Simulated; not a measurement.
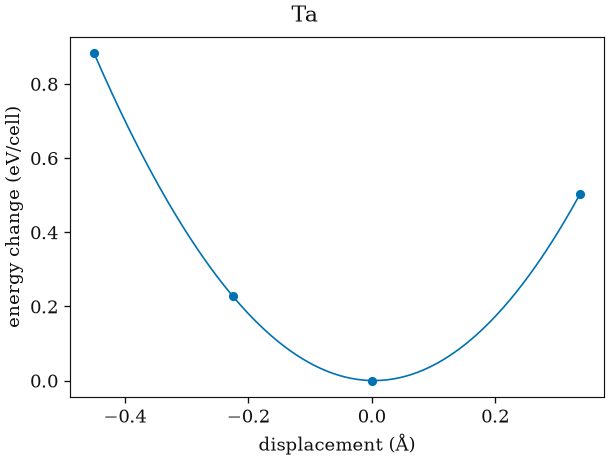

Energy change against displacement for Ta, space group Fm-3m (No. 225).

The energy rises on both sides of the starting structure, which is therefore the lowest of these points. The energy change is 0.8826 eV/cell at displacement −0.4500 Å and 0.5029 eV/cell at 0.3375 Å; the lowest computed point is at displacement 0.0000 Å (0.0000 eV/cell).

How it was computed, with an electronic-structure code: one atom of a crystal moved along a line, all else fixed, by plane-wave density functional theory with PAW datasets, free energies less that of the undisturbed cell; scalar-relativistic. Level: r2SCAN, no spin polarisation.

- wave cutoff: 500 eV
- k mesh: 12×12×12
- occupations: Gaussian
- smearing width: 0.15 eV
- k shift: (0, 0, 0) (mesh steps)
- start: relaxed
- moved atom: 1
- direction: (0.7071, −0.7071, 0) (Cartesian unit vector)

The given structure:
```xyz
8
Lattice="-4.2079 4.2079 0.0000 -4.2079 0.0000 4.2079 0.0000 4.2079 4.2079" Properties=species:S:1:pos:R:3 pbc="T T T"
Ta    0.0000    0.0000    0.0000
Ta   -2.1039    2.1039    0.0000
Ta   -2.1039    0.0000    2.1039
Ta    0.0000    2.1039    2.1039
Ta   -4.2079    2.1039    2.1039
Ta   -2.1039    4.2079    2.1039
Ta   -2.1039    2.1039    4.2079
Ta   -4.2079    4.2079    4.2079
```

Timing: 4 of the runs behind this (r2SCAN single point; inputs of 8 atoms) took 2 to 2.3 min of wall time each, on 1 to 2 threads of AMD EPYC (Zen 3) or AMD EPYC 9R45 (Zen 5). Launch command of the longest: `dft run input.yaml --threads 2 --pin off --max-ram 5120MiB --backend cpu --events-out ev --progress --plain --runs-dir out`. The hosts were shared, and the program was a development build.
